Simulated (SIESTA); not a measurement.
# Energy of BN along an even scaling of the cell

System: BN (F-43m, 2 atoms in the cell).
Method: Kohn-Sham DFT of a periodic cell, LDA, PseudoDojo 0.4 standard, converted to PSML, no spin polarisation (SIESTA 5.4.2).

The 7 runs differ only in the geometry, by an even scaling of the cell at fixed fractional positions. The structure derives from a Materials Project entry.

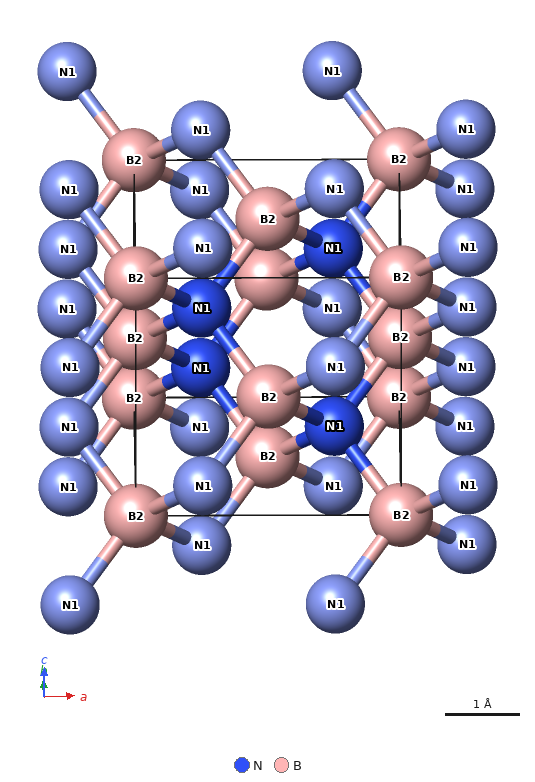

Figure 1. The structure of run 4 (ball-and-stick view of the cell 4 times as large as that of the calculation, set on its symmetry axes, seen at an oblique angle; neighbours outside the cell are drawn fainter; atoms are numbered from 1 in the order of the input).

**Input of run 4**
```
SystemName                      BN
SystemLabel                     BN
NumberOfSpecies                 2
NumberOfAtoms                   2
%block ChemicalSpeciesLabel
  1   7 N
  2   5 B
%endblock ChemicalSpeciesLabel

LatticeConstant                 1.0 Ang
%block LatticeVectors
     0.0000000000     1.8130010000     1.8130010000
     1.8130010000     0.0000000000     1.8130010000
     1.8130010000     1.8130010000     0.0000000000
%endblock LatticeVectors
AtomicCoordinatesFormat         Fractional
%block AtomicCoordinatesAndAtomicSpecies
     0.2500000000     0.2500000000     0.2500000000  1  N
     0.0000000000     0.0000000000     0.0000000000  2  B
%endblock AtomicCoordinatesAndAtomicSpecies

%block kgrid.MonkhorstPack
   13   0   0  0.0
    0  13   0  0.0
    0   0  13  0.0
%endblock kgrid.MonkhorstPack
XC.Functional                   LDA
XC.Authors                      PW92
PAO.BasisSize                   DZP
PAO.EnergyShift                 0.003 Ry
Mesh.Cutoff                     800 Ry
OccupationFunction              FD
ElectronicTemperature           0.05 eV
MaxSCFIterations                120
SCF.MustConverge                false
SCF.Mixer.Method                Pulay
SCF.Mixer.Weight                0.25
SCF.Mixer.History               8
SCF.DM.Tolerance                5.0e-05
SCF.H.Tolerance                 1.0e-03 eV
WriteForces                     true
Charge.Mulliken                 end
BandLinesScale                  ReciprocalLatticeVectors
%block BandLines
    1    0.000000   0.000000   0.000000  \Gamma
   12    0.500000   0.000000   0.500000  X
    6    0.500000   0.250000   0.750000  W
    4    0.375000   0.375000   0.750000  K
   13    0.000000   0.000000   0.000000  \Gamma
   11    0.500000   0.500000   0.500000  L
    8    0.625000   0.250000   0.625000  U
    4    0.500000   0.250000   0.750000  W
    9    0.500000   0.500000   0.500000  L
    8    0.375000   0.375000   0.750000  K
    1    0.625000   0.250000   0.625000  U
    4    0.500000   0.000000   0.500000  X
%endblock BandLines
```

Command:
```bash
siesta BN.fdf > BN.out 2>&1
```

Run 2 has the same physical settings and fractional positions; its lattice vectors (Å) are:
```
   0.000000    1.788498    1.788498
   1.788498    0.000000    1.788498
   1.788498    1.788498    0.000000
```

**Results, with one run withheld**

| run | volume per atom (Å³) | free energy per atom, from the lowest run given (meV) | pressure (GPa) | gap on the mesh (eV) |
| --- | --- | --- | --- | --- |
| 1 | 5.602 | 7.93 | 14.52 | 4.61 |
| 2 | 5.721 | ? | ? | ? |
| 3 | 5.840 | 0.00 | −3.25 | 4.55 |
| 4 | 5.959 | 5.32 | −10.90 | 4.51 |
| 5 | 6.078 | 16.09 | −17.89 | 4.48 |
| 6 | 6.198 | 31.81 | −24.27 | 4.45 |
| 7 | 6.317 | 52.05 | −30.02 | 4.42 |

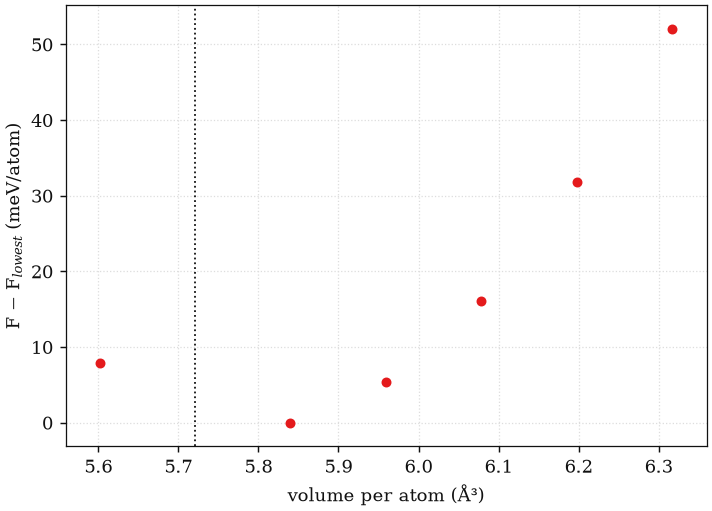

Figure 2. Free energy per atom of the runs given; the dotted line marks run 2.

Estimate the energy of run 2 from the others.

A cubic polynomial in V^(−2/3) (the Birch–Murnaghan form), fitted to the 6 runs given, misses them by at most 0.05 meV per atom. With x = V^(−2/3) − 0.30315 Å⁻², it reads F = 7.7076 − 2379.4 x + 1.7372e+05 x² − 85295 x³ (meV per atom). At run 2 it gives 0.68 meV per atom, and the run itself gives 0.67. The slope of the fit gives a pressure −dF/dV of 5.19 GPa there, and the run prints 5.20 GPa. The fit has its minimum at 5.793 Å³ per atom, where V d²F/dV² gives 406 GPa: the bulk modulus at this level, since symmetry fixes the shape and the positions. The gap on the mesh goes, without turning, from 4.61 eV in run 1 to 4.42 eV in run 7; run 2 has 4.58 eV. These are gaps of this functional on this mesh, which can miss the band edges; they aren't the measured gap.

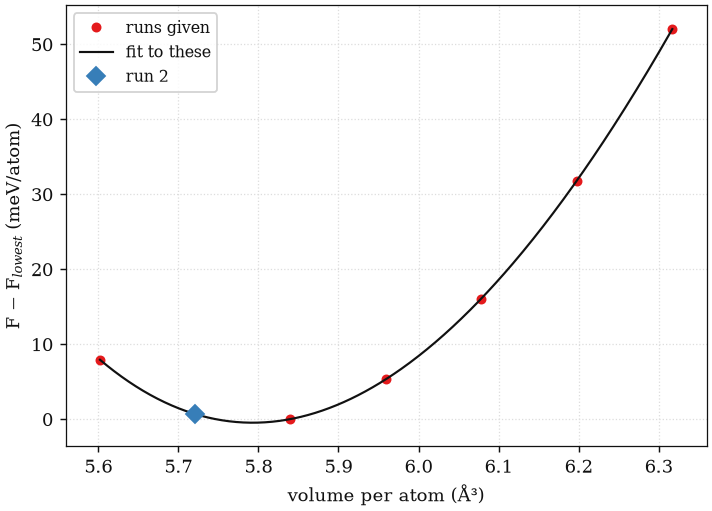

Figure 3. The fit and the withheld run.

**Some lines of the output (run 2)**
```
[...]
outcell: Cell volume (Ang**3)        :     11.4418
stepf: Fermi-Dirac step function
siesta: Etot    =      -364.361105
siesta: FreeEng =      -364.361105
        iscf     Eharris(eV)        E_KS(eV)     FreeEng(eV)     dDmax    Ef(eV) dHmax(eV)
siesta: E_KS(eV) =             -365.1117
siesta: E_KS - E_eggbox =      -365.1117
siesta: Etot    =      -365.111719
siesta: FreeEng =      -365.111719
siesta:         Fermi =      -6.249405
siesta: Cell volume =         11.441827 Ang**3
    Orbital volume contribution        =           1.360148 eV
```

Notes: Points of doubt noted for this run: mulliken charges of long orbitals. With a small basis of atomic orbitals these values can differ much from converged plane-wave results.

Wall time of the runs with 2 atoms in the input: LDA single point (6 runs), 94 s to 2.2 min each; LDA band structure, 2 min. They ran on one thread of Intel Xeon Platinum 8488C (Sapphire Rapids). Launch command of the longest: `siesta < BN.fdf > BN.out 2>&1`. This isn't a like-for-like benchmark. The hosts were shared with other jobs, which can slow a run.
